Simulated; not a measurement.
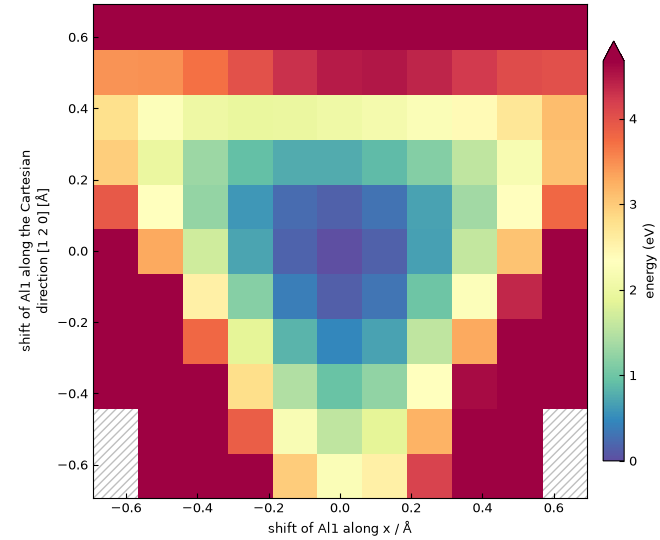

Energy landscape of AlN (P6_3/mmc, No. 194; 8 atoms in the cell). 
- One atom moved over a plane, all else fixed (x along [1 0 0], y along [1 2 0], z along [0 0 1] of the conventional cell).
- The first coordinate is: shift of Al1 along x; the second: shift of Al1 along the Cartesian direction [1 2 0].
- Nothing is relaxed (all other atoms fixed).
- Grid: 11 × 11 points. At 4 points there is no value (left out of the scan, as a rule where atoms come close).
- Points are written as (first, second).
- Energies are in eV per cell, from the lowest grid point.
- Theory: DFT PBE, scalar-relativistic, plane waves, PAW. Settings: cutoff 420 eV, k-mesh 8×6×4 in the order of the run's cell vectors, gaussian smearing 0.05 eV, no spin polarisation.

Drawn: one coloured cell a grid point, one colour for all values above the top of the scale, hatched blanks where no value was computed. 

Question: What does the map say about the system?

Answer: The lowest grid point is at (0.000 Å, 0.000 Å). It is the only kind of minimum in the scanned range. The highest grid point, (−0.630 Å, −0.378 Å), lies 16.4 eV above the lowest. Fitted over the points near the minimum, the curvatures are about 17 and 22 eV/Å² along the soft and the stiff direction.

The values on the grid:

```
second ↓, first →  −0.630  −0.504  −0.378  −0.252  −0.126  0.000  0.126  0.252  0.378  0.504  0.630
            0.630     5.2     6.0     6.9     7.8     8.5    8.9    8.8    8.3    7.5    6.7    6.0
            0.504     3.5     3.5     3.7     4.0     4.3    4.5    4.5    4.4    4.2    4.1    4.0
            0.378     2.8     2.3     2.0     1.9     2.0    2.0    2.1    2.2    2.4    2.7    3.1
            0.252     3.0     2.0     1.3     0.9     0.8    0.8    0.9    1.1    1.6    2.2    3.1
            0.126     3.9     2.3     1.2     0.6     0.2    0.2    0.3    0.7    1.3    2.3    3.8
            0.000     5.7     3.3     1.7     0.7     0.2    0.0    0.2    0.7    1.6    3.1    5.3
           −0.126     8.3     4.8     2.6     1.2     0.4    0.1    0.3    1.0    2.3    4.4    7.6
           −0.252    11.9     6.9     3.8     1.9     0.8    0.5    0.7    1.6    3.3    6.2   10.9
           −0.378    16.4     9.5     5.3     2.8     1.5    1.0    1.2    2.3    4.6    8.5   15.0
           −0.504       –    12.4     7.0     3.9     2.2    1.6    1.9    3.2    6.0   11.1      –
           −0.630       –    15.4     8.8     5.0     3.0    2.2    2.6    4.2    7.5   13.7      –
```

The input of one point:

```yaml
crystal:
  lattice:
    - [-1.6567491617, 2.8695737234, 0.0]
    - [0.0, 0.0, 4.1874629526]
    - [4.970247485, 2.8695737234, 0.0]
  atoms:
    - { symbol: Al, position: [0.5, 0.75, 0.1666666667] }
    - { symbol: Al, position: [0.0, 0.75, 0.6666666667] }
    - { symbol: Al, position: [0.0, 0.25, 0.3333333333] }
    - { symbol: Al, position: [0.5, 0.25, 0.8333333333] }
    - { symbol: "N", position: [0.5, 0.25, 0.1666666667] }
    - { symbol: "N", position: [0.0, 0.25, 0.6666666667] }
    - { symbol: "N", position: [0.0, 0.75, 0.3333333333] }
    - { symbol: "N", position: [0.5, 0.75, 0.8333333333] }
basis:
  ecutwfc: 420
kpoints:
  mp_grid: { grid: [8, 6, 4] }
hamiltonian:
  xc: pbe
  pseudopotentials: { kind: paw, paw: { folder: soft_1 } }
scf:
  occupations: { method: gaussian, width: 0.05 }
output:
  forces: true
  stress: true
  eigenvalues: true
```

Time for the 117 points that were run: 24 min on 2 threads of Arm Neoverse N1 (shared host).
